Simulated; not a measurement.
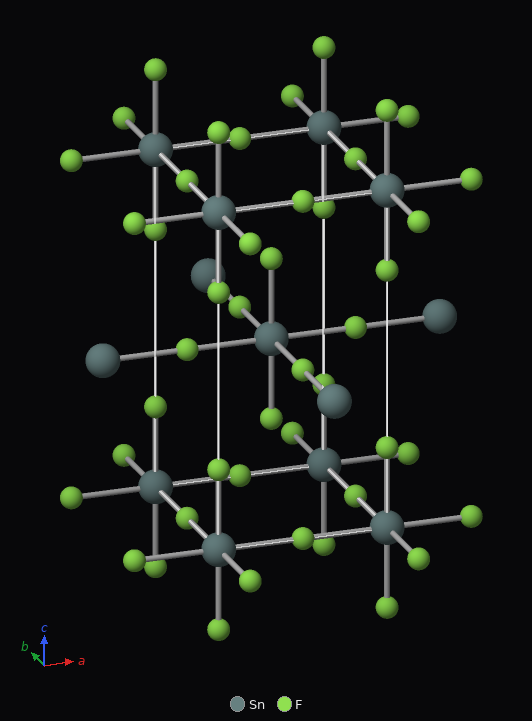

Ball-and-stick drawing of the structure, looking from a general direction. Lines trace the edges of the conventional unit cell. The bonded neighbours beyond the faces are included.

SnF$_{4}$, space group Immm (No. 71), a = 3.93 Å, b = 4.05 Å, c = 7.93 Å, α = 90.00°, β = 90.00°, γ = 90.00°.

Results below were computed with DFT LDA, scalar-relativistic, plane waves, PAW; the settings were a 420 eV plane-wave basis, k-points about 0.28 Å⁻¹ apart, Gaussian smearing of 0.05 eV, no spin polarisation.

> Does it come out as a metal, or with a gap?

An insulator at this level, with a gap of 3.40 eV on the k-mesh (the true edges may lie between mesh points, so the gap can be somewhat smaller).

> Under what pressure is the structure?

The computed pressure is 3.0 GPa (compressed: it would expand). The stress isn't hydrostatic: its largest component is 10.0 GPa in size.

Its origin is a structure as deposited in the Crystallography Open Database. The cell was then strained or its atoms displaced on purpose. It was the input of a calculation with the program.

Cost: the LDA single point behind this (5 atoms in its input) needed 3.9 s on one thread (processor not recorded). The program was a development build.
